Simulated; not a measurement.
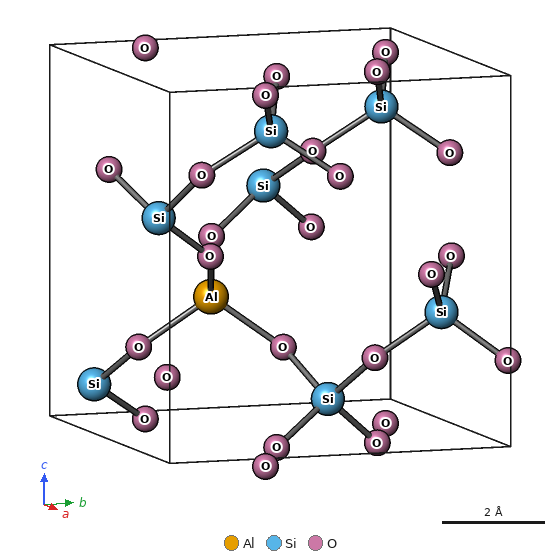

Structure drawing (ball-and-stick), viewed slightly off an axis. The supercell is outlined; an atom on or near a face, edge or corner is repeated at each equivalent position. The host is SiO₂, in a cell of 24 sites, and the cell is neutral.

Describe the defect.

Aluminium on a silicon site (a substitutional impurity). It is bonded to four O in a tetrahedral arrangement at about 1.7 Å.

Computed with DFT PBE, scalar-relativistic, plane waves, PAW. Settings: a cutoff energy of 420 eV, k-mesh 2×2×2, Gaussian smearing of 0.02 eV, collinear spins.

Does the defect leave unpaired spin?

Yes, 1.0 μB in the cell.

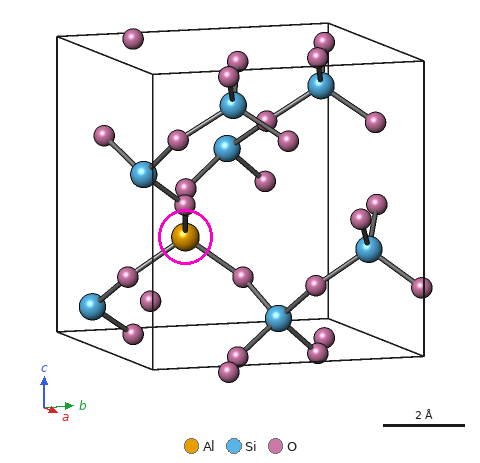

The same cell with a ring at the defect's site.

The atoms were relaxed in the host's cell with DFT PBE, scalar-relativistic, plane waves, PAW.

The PBE relaxation behind this (24 atoms in its input) took 14 s (wall time) on 8 threads of Arm Neoverse V1, with a peak memory of 0.58 GiB. The machine was shared, and the program was a development build.
